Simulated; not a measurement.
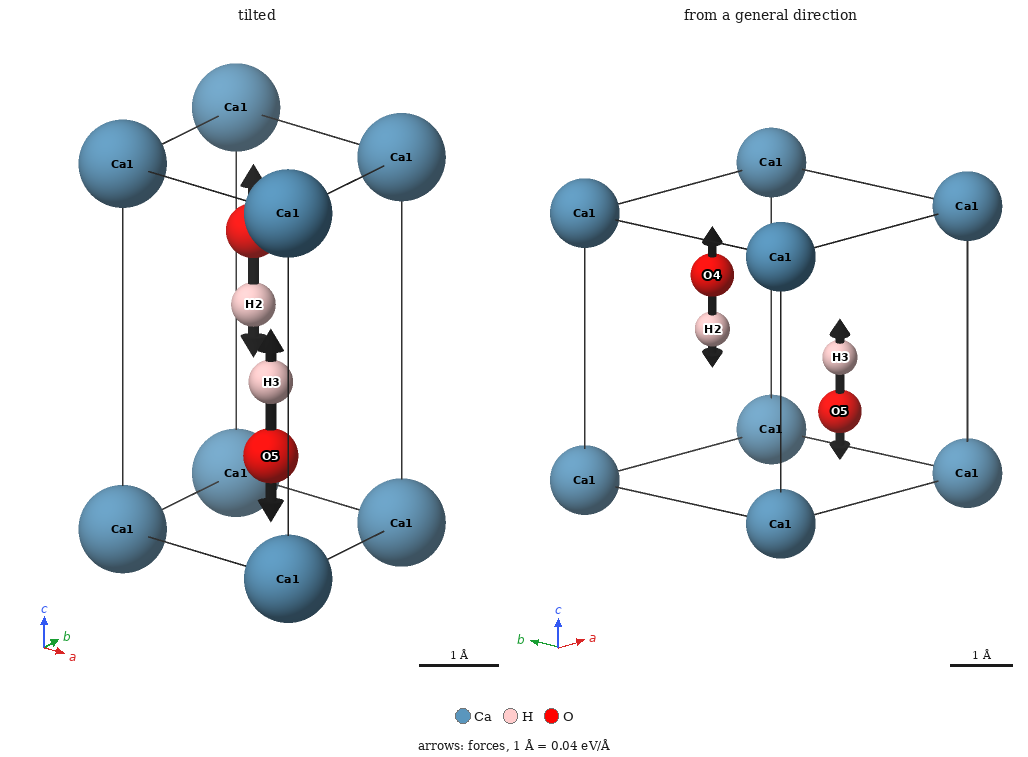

The structure above is drawn in spheres-only style and viewed slightly off an axis and from a general direction. The wireframe shows the simulation cell. The arrows are the computed forces on the atoms.

System: CaH2O2. Run with DFT, r2SCAN, plane waves, PAW and these settings: E_cut = 500 eV, a 12×12×6 grid in reciprocal space, no spin polarisation.

> Would an optimiser stop at this geometry?

No. The atoms still feel forces of up to about 0.063 eV/Å, above a usual threshold of 0.01 to 0.03 eV/Å.

> Which atom is furthest from force balance?

H2 and H3, about 0.063 eV/Å.

The structure was taken from a structure as deposited in the Crystallography Open Database. Earlier steps of the study may have refined or changed the cell and positions. An electronic-structure calculation with the program was run on it.

The r2SCAN single point behind this (5 atoms in its input) needed 7.6 s of wall time on 4 threads of Intel Xeon at 2.5 GHz (Skylake/Cascade Lake), with a peak memory of 0.53 GiB. The host was shared, and the program was a development build.
